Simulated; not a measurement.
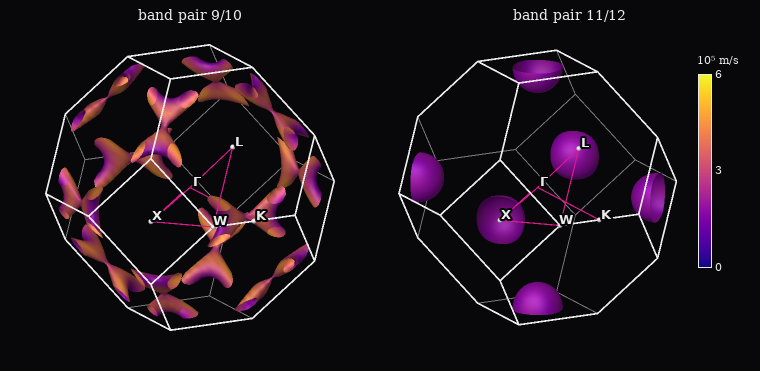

Fermi surface of Ba (Fm-3m), coloured by the Fermi speed.

These are results of DFT PBE, spin-orbit coupling, plane waves, PAW; levels and slopes on a dense k mesh at the converged density, not measurements. Non-magnetic. With an inversion centre and no moment every band is doubly degenerate; a pair is shown and named once. Mesh 28×28×28, interpolated with the band slopes. Cell and positions as given, without relaxation. The cell comes from a database of computed structures, not from a measurement.

### How fast are the electrons on each sheet?

Band pair 9/10: 1.8 to 4.5 × 10⁵ m/s over most of the sheet, 3.1 × 10⁵ m/s on average over states. Band pair 11/12: 1.6 to 2.0 × 10⁵ m/s over most of the sheet, 1.8 × 10⁵ m/s on average over states.

### Which of these bands adds most to the density of states at the Fermi level?

Band pair 9/10, with 1.1 of 1.8 states/eV per cell.

Cost: the run behind this took 6.1 min (wall time) on one thread of Arm Neoverse N1, with a peak memory of 1.1 GiB. The host was shared, so the time is rough. The program was a development build.
